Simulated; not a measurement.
# Al₃GaN₄: what the fields show

Input

```
crystal:
  lattice:
    - [4.5189047887, -0.1690931096, 0.20451932]
    - [-0.1690931096, 4.4118448446, 0.2445898397]
    - [0.20451932, 0.2445898397, 4.1495874821]
  atoms:
    - { symbol: Al, position: [0.4782276429, 0.5473330085, 0.0297291878] }
    - { symbol: Al, position: [0.4798079871, -0.0289368083, 0.5446886022] }
    - { symbol: Al, position: [0.0191738089, 0.5291405541, 0.5050573868] }
    - { symbol: Ga, position: [0.0339688809, -0.0149654858, 0.0196680633] }
    - { symbol: "N", position: [0.7854527633, 0.7446166369, 0.2075777772] }
    - { symbol: "N", position: [0.7366614798, 0.2291141271, 0.7413703764] }
    - { symbol: "N", position: [0.2642367536, 0.7459543496, 0.7296917268] }
    - { symbol: "N", position: [0.2024706835, 0.2477436179, 0.2222168796] }
basis:
  ecutwfc: 500
kpoints:
  mp_grid: { grid: [6, 6, 6] }
hamiltonian:
  xc: r2scan
scf:
  occupations: { method: gaussian, width: 0.05 }
output:
  forces: true
  stress: true
  eigenvalues: true
  write_density: true
  write_potential: true
  elf: true
  volumetric_format: npy
relax:
  adjacent_minimum: "off"
  f_tol: 0.01
  max_steps: 80
  cell: { stress_tol: 0.1 }
```

Command:

```sh
dft run input.yaml --threads 2 --pin off --max-ram 5120MiB --backend cpu --events-out ev --progress --plain --runs-dir out
```

Below, planes, directions and counts refer to the conventional cell (a = 4.40 Å, b = 4.40 Å, c = 4.40 Å, α = 90.00°, β = 90.00°, γ = 90.00°).

The fields are those of the run's last geometry, not of the input's.

Space group P-43m; a structure from a database of computed crystals, not necessarily the ambient phase; changed on purpose from its base cell (all atoms moved at random, sigma 0.15 A a component, cell strained at random, sigma 0.06; relaxed back).

These are results of DFT r2SCAN, scalar-relativistic, plane waves, PAW, not measurements.

In a PAW calculation such maps are meaningful between the atoms, not at the nuclei.

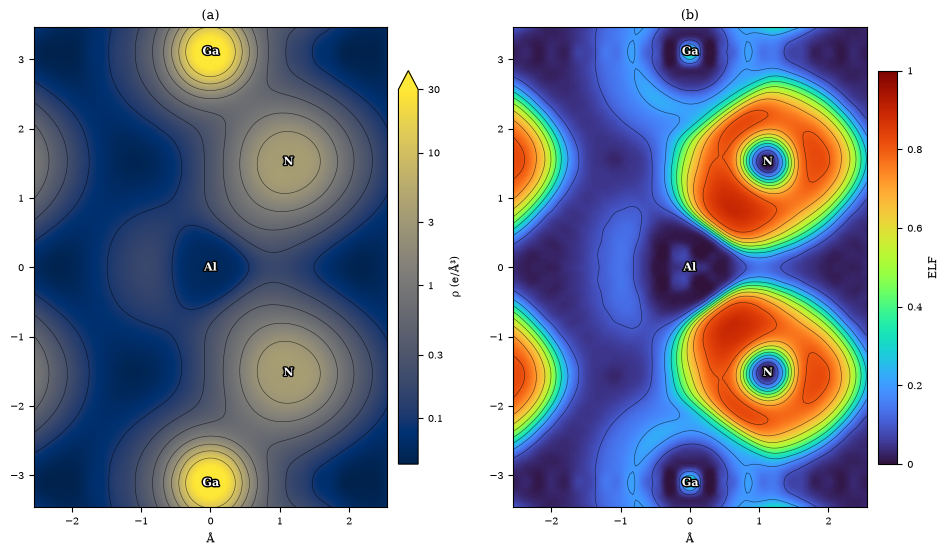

Figure 1. (a) valence charge density (pseudo); (b) electron localisation function on the (11̄0) plane of the conventional cell.

Question: What do the fields say about this system?

Answer:
- Atoms in the plane: Al, Ga and N.
- Al–N (1.89 Å): ρ at the midpoint is about 0.69 e/Å³; the ELF peaks at about 0.90 between the atoms; a polar covalent bond.
- Ga–N (1.95 Å): ρ at the midpoint is about 0.74 e/Å³; the ELF peaks at about 0.85 in the valence shell of N, 0.7 Å from its nucleus, and is about 0.45 at the midpoint.
- Between the atoms the lowest density in this plane is 0.05 e/Å³.

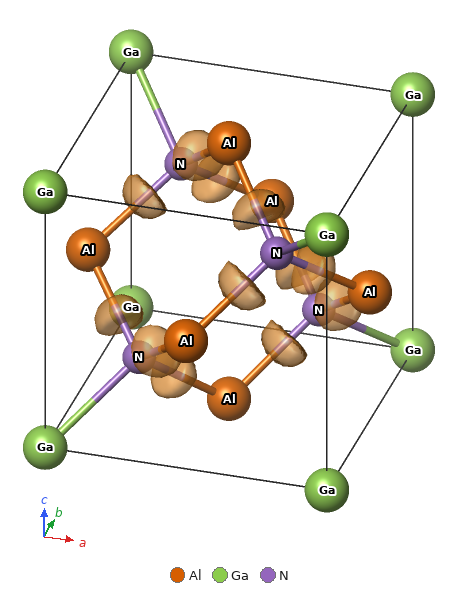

Figure 2. Isosurface of the electron localisation function at 0.85 (orange), seen at an oblique angle. Only the valence region is drawn (cores and ρ < 0.01 e/Å³ removed). Sticks mark near contacts.

Question: Identify the bonds, lone pairs and shells in this picture.

Answer: At this value the surface marks out twelve regions between bonded Al–N atoms (shared pairs), counted in one cell of 8 atoms. Any copies at cell faces, edges or corners count once.

Question: Metal or insulator at this level of theory?

Answer: It is gapped, with a Kohn–Sham gap of 4.0 eV at the computed k-points, an upper bound to the gap of this method.

The r2SCAN cell relaxation behind this (8 atoms in its input) took 5.1 min of wall time on 2 threads of Arm Neoverse V2, with a peak memory of 0.72 GiB. The host was shared, so the time is rough. The program was a development build.
